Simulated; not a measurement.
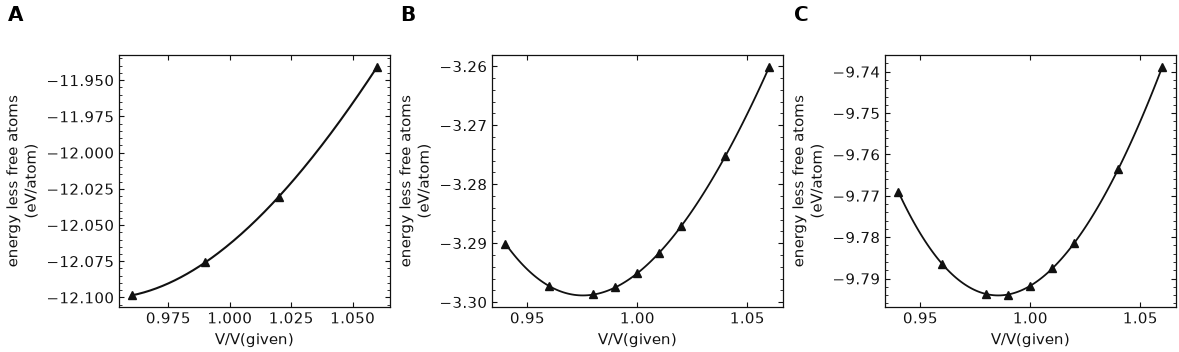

Each panel shows the energy less free atoms against V/V(given) for one of these solids: Ag, Fm-3m (No. 225), 17.1 Å³/atom; HfRu, Pm-3m (No. 221), 16.8 Å³/atom; Tc, Fm-3m (No. 225), 14.8 Å³/atom.

Calculation: periodic Kohn-Sham DFT of a crystal at fixed atoms, scaled to the stated factor times the given cell; pressure positive in compression, energy less spherical unpolarised free atoms. Level: PBEsol.

Which panel belongs to which solid?

A is Tc (energy less free atoms from −12.0986 eV/atom to −11.9407 eV/atom); B is Ag (energy less free atoms from −3.2987 eV/atom to −3.2601 eV/atom, V0 16.63 Å³/atom, B0 119 GPa); C is HfRu (energy less free atoms from −9.7939 eV/atom to −9.7388 eV/atom, V0 16.53 Å³/atom, B0 211 GPa).

For HfRu, limits of the calculation: no spin-orbit coupling on heavy atoms.

For Tc, limits of the calculation: the volumes run don't bracket the minimum of the energy, so any equilibrium value is extrapolated.

Run times: 22 timed runs behind this needed 8 to 43 s of wall time each (median 11 s), on one thread of various Arm Neoverse and Intel Xeon processors. The hosts were shared, and the program was a development build.
